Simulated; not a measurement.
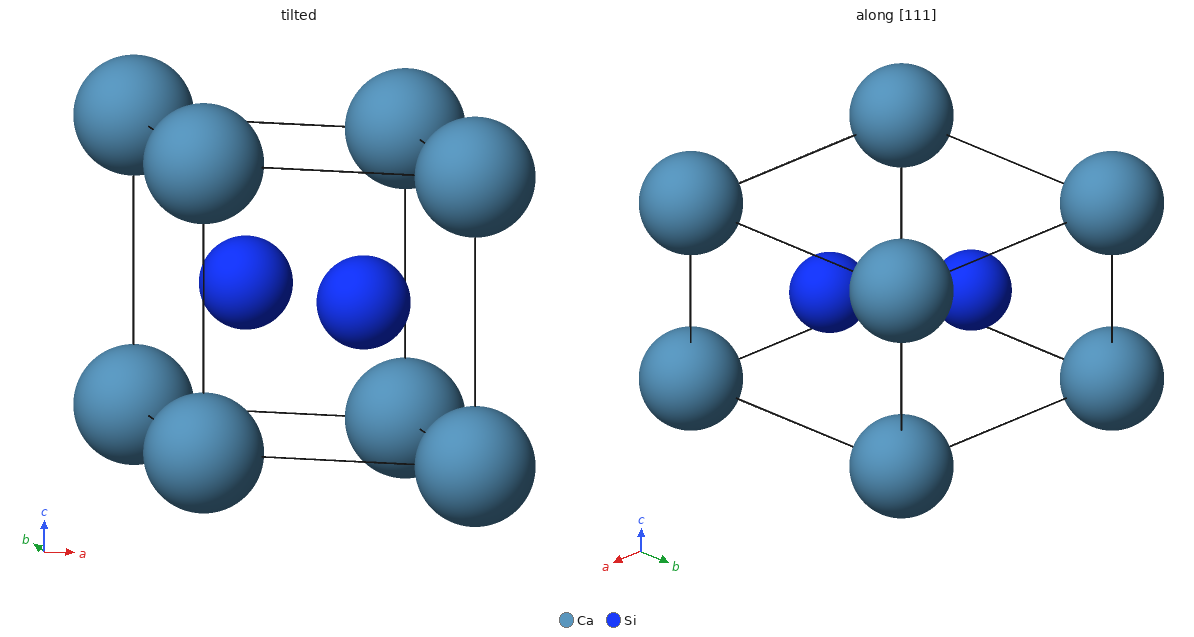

A spheres-only rendering, viewed slightly off an axis and along [111]. Atoms at the boundary of the unit cell (the box) are drawn once for each face, edge or corner they touch. Cell: a = 4.094 Å, b = 4.094 Å, c = 4.269 Å, α = 90.00°, β = 90.00°, γ = 120.00°.

What does the picture show?

- Chemical formula CaSi$_{2}$.
- There is no symmetry operation other than the lattice translations (P1).
- It is a distorted form of a primitive hexagonal structure, space group P6/mmm (No. 191) within 0.25 Å: AlB₂ type.
- With Z = 1, the cell contains 1 Ca, 2 Si.
- The Ca atoms are each bonded to twelve Si at about 3.1 to 3.2 Å. Each Si atom is coordinated by six Ca and three Si (about 3.1 to 3.2 Å to Ca, 2.3 to 2.4 Å to Si).

The cell started as a structure listed in the Materials Project. The cell was then strained or its atoms displaced on purpose. A calculation with the program used it as input.

Cost: the PBE single point behind this (3 atoms in its input) took 98 s (wall time) on one thread of Intel Xeon at 2.5 GHz (Skylake/Cascade Lake), with a peak memory of 0.78 GiB. The host was shared with other jobs. The program was a development build.
